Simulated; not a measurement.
The cell of KFeSe₂ (C2/c). Source of the atomic positions: the input geometry of an electronic-structure calculation (not necessarily at equilibrium).

```cif
data_structure
_symmetry_space_group_name_H-M 'P 1'
_symmetry_Int_Tables_number 1
_cell_length_a 7.3343
_cell_length_b 11.4813
_cell_length_c 5.5498
_cell_angle_alpha 90.000
_cell_angle_beta 112.390
_cell_angle_gamma 90.000
_cell_volume 432.10
loop_
_atom_site_label
_atom_site_type_symbol
_atom_site_fract_x
_atom_site_fract_y
_atom_site_fract_z
_atom_site_occupancy
K1 K 0.50000 0.13691 0.25000 1
K2 K 0.50000 0.86309 0.75000 1
Fe1 Fe 0.50000 0.50387 0.25000 1
Fe2 Fe 0.50000 0.49613 0.75000 1
Se1 Se 0.19967 0.11452 0.60531 1
Se2 Se 0.80033 0.11452 0.89469 1
Se3 Se 0.80033 0.88548 0.39469 1
Se4 Se 0.19967 0.88548 0.10531 1
K3 K 0.00000 0.63691 0.25000 1
K4 K 0.00000 0.36309 0.75000 1
Fe3 Fe 0.00000 0.00387 0.25000 1
Fe4 Fe 0.00000 0.99613 0.75000 1
Se5 Se 0.69967 0.61452 0.60531 1
Se6 Se 0.30033 0.61452 0.89469 1
Se7 Se 0.30033 0.38548 0.39469 1
Se8 Se 0.69967 0.38548 0.10531 1
```

Q: Take as void every point where the procrystal density (the sum of the densities of spherically averaged neutral Hartree-Fock atoms) is below 0.007 e/bohr³. What do the voids look like?

A: The voids take about 24 % of the cell (100 Å³ of 432.1 Å³) and are bounded by about 290 Å² of surface per cell. Where they connect, they form a three-dimensional network.

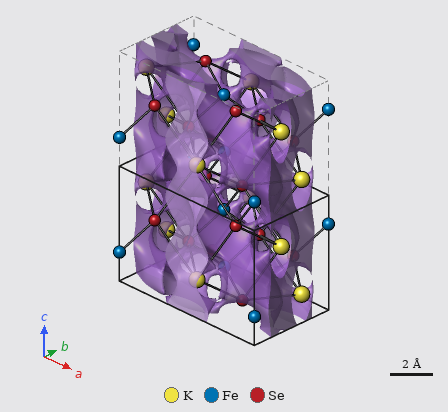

The voids drawn in 1×1×2 cells, view slightly off an axis. Pale faces close the region where the drawn box cuts it.

Time and hardware: the PBE single point behind this (8 atoms in its input) needed 3.5 min (wall time) on one thread of Intel Xeon Platinum 8488C (Sapphire Rapids), with a peak memory of 1.9 GiB. Launch command: `dft run input.yaml --threads 1 --pin off --max-ram 2560MiB --backend cpu --events-out ev --progress --plain --runs-dir out`. The host was shared, and the program was a development build.
